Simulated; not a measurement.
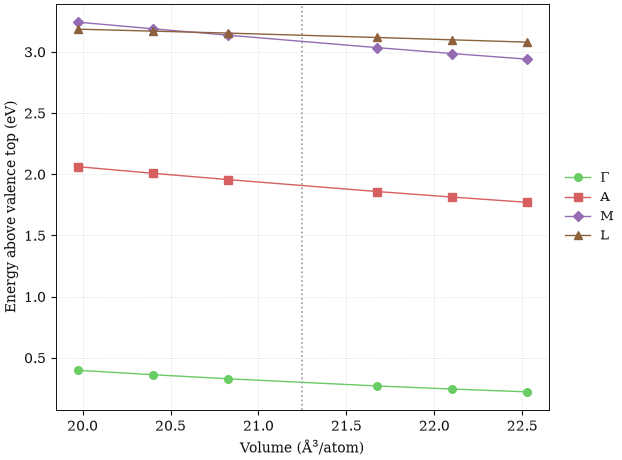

Lowest conduction level at each named k point, counted from the valence-band top at Γ. One run is left out (dotted line).

System: wurtzite CuCl, space group P6_3mc, 4 atoms in the cell. The cell is scaled at fixed shape and fractional positions. At 21.25 Å³/atom, a = 3.910 Å, c = 6.420 Å (hexagonal axes). Level of theory: LDA, built-in PAW, no spin polarisation, no spin-orbit coupling, 8×8×4 k mesh, 420 eV cutoff, Fermi-Dirac smearing of 0.05 eV.

```csv
volume,Γ (eV),A (eV),M (eV),L (eV)
19.98 Å³/atom,0.40,2.06,3.24,3.19
20.40 Å³/atom,0.36,2.01,3.19,3.17
20.83 Å³/atom,0.33,1.96,3.14,3.15
21.68 Å³/atom,0.27,1.86,3.04,3.12
22.10 Å³/atom,0.24,1.81,2.99,3.10
22.53 Å³/atom,0.22,1.77,2.94,3.08
```

### What does the missing run, at 21.25 Å³/atom, give?

Fits through the other points against the logarithm of the volume give 0.30 eV at Γ, 1.91 eV at A, 3.09 eV at M and 3.13 eV at L (straight lines). The run itself gives 0.30, 1.91, 3.09 and 3.14 eV, within 0.01 eV of the estimates.

### Which of these conduction levels is lowest, and does that change?

The lowest is the one at Γ, over the whole range, so among these points the gap stays direct.

The PAW data sets were made with another functional. LDA, GGA and most meta-GGA functionals understate gaps. The usual form of CuCl is zincblende.

Wall times with 4 atoms in the input: LDA single point (6 runs), 3.9 to 6 s each; LDA band structure, 33 s. They ran on one thread of Intel Xeon at 2.3 GHz. Launch command: `dft run input.yaml --threads 1 --pin off --max-ram 3584MiB --backend cpu --events-out ev --progress --plain --runs-dir out`. This isn't a like-for-like benchmark. The hosts were shared, and the program was a development build.
